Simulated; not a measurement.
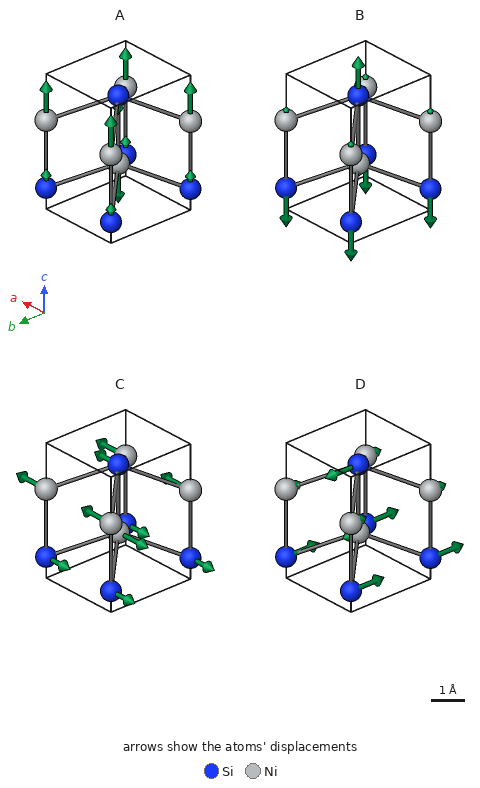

Four optical modes of a crystal of SiNi at 0.98 times its rest volume at the zone centre, in no order. The green arrows give the relative displacements of the atoms. Style: ball-and-stick. Shown: the cell of the calculation, from a free direction.

Method: DFT PBE, scalar-relativistic, plane waves, PAW. (plane-wave cutoff 420 eV; k-point mesh 14 × 12 × 10; occupations fermi dirac; smearing width 0.15 eV; no spin polarisation)

The frequencies depend somewhat on the k-mesh and the smearing.

Rank the modes by frequency, softest first.

C (179 cm⁻¹), A (250 cm⁻¹), D (324 cm⁻¹), B (410 cm⁻¹). C, B₂g: All motion is along a; atoms of one kind move against one another, with no net shift of any sublattice; it mainly bends the Ni–Si bonds; the kinetic energy is shared as Ni 78 %, Si 22 %. A, A_g: All motion is along c; atoms of one kind move against one another, with no net shift of any sublattice; the kinetic energy is shared as Ni 94 %, Si 6 %. D, B₃g: All motion is along b; atoms of one kind move against one another, with no net shift of any sublattice; the kinetic energy is shared as Si 81 %, Ni 19 %. B, A_g: All motion is along c; atoms of one kind move against one another, with no net shift of any sublattice; it stretches short Ni–Si bonds (2.35 Å); the kinetic energy is shared as Si 94 %, Ni 6 %. The crystal is metallic in this run.

Limits of the set-up: an element that often carries a moment was run without spin polarisation.

Cost: the PBE phonon run behind this needed 2.2 min of wall time on 2 threads of Arm Neoverse V1, with a peak memory of 1.6 GiB. Command: `dft run input.yaml --threads 2 --pin off --max-ram 7168MiB --backend cpu --events-out ev --progress --plain --runs-dir out`. The host was shared with other jobs. The program was a development build.
